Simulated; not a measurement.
```yaml
crystal:
  lattice:
    - [4.83798, 0.00000, 0.00000]
    - [-2.41899, 4.18981, 0.00000]
    - [0.00000, 0.00000, 4.43000]
  atoms:
    - { symbol: Ca, position: [0.33333, 0.66667, 0.25000] }
    - { symbol: Ca, position: [0.66667, 0.33333, 0.75000] }
    - { symbol: F, position: [0.17528, 0.82472, 0.75000] }
    - { symbol: F, position: [0.17528, 0.35055, 0.75000] }
    - { symbol: F, position: [0.64945, 0.82472, 0.75000] }
    - { symbol: F, position: [0.82472, 0.17528, 0.25000] }
    - { symbol: F, position: [0.82472, 0.64945, 0.25000] }
    - { symbol: F, position: [0.35055, 0.17528, 0.25000] }
```

Space group P6₃/mmc; a cell that goes back to a database of computed crystals (as listed there, or changed since), not necessarily the ambient phase; spin-polarised.

All numbers below come from DFT PBEsol, scalar-relativistic, plane waves, PAW.

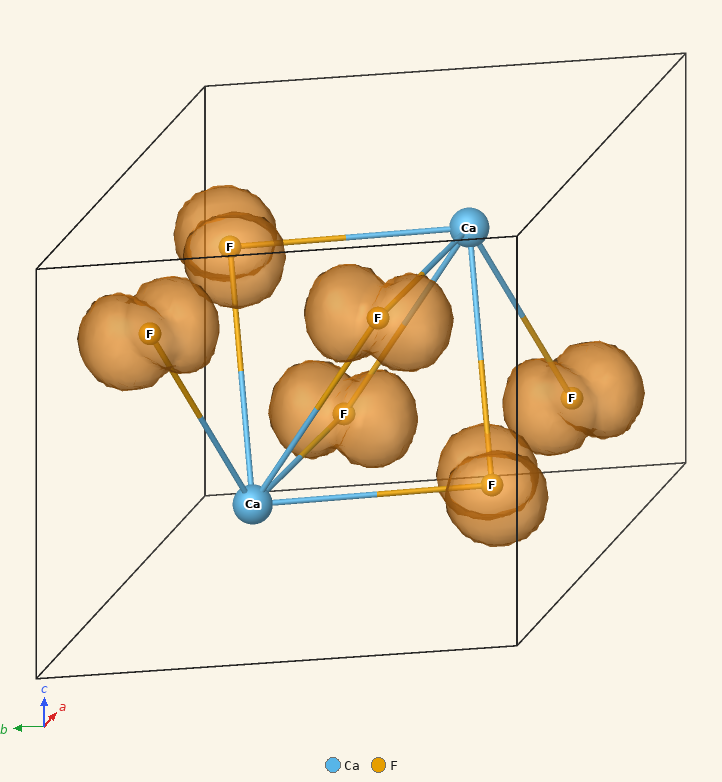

CaF3. Isosurface of the spin density at +0.1 e/Å³ (orange), seen at an oblique angle. Sticks mark near contacts.

Core electrons are frozen (PAW), and the valence fields are smoothed inside the atomic spheres.

### Which atoms carry the moments, and with what signs?

The largest spin moments sit on F: +0.3 μB (×6) in one cell of 8 atoms: parallel main moments (a ferromagnetic arrangement) in this solution. The cell of the calculation (8 atoms) carries 2.0 μB of net spin moment.

The PBEsol single point behind this (8 atoms in its input) took 39 s on 2 threads of Arm Neoverse V2, with a peak memory of 0.66 GiB. The command was `dft run input.yaml --threads 2 --pin off --max-ram 5120MiB --backend cpu --events-out ev --progress --plain --runs-dir out`. The host was shared, so the time is rough. The program was a development build.
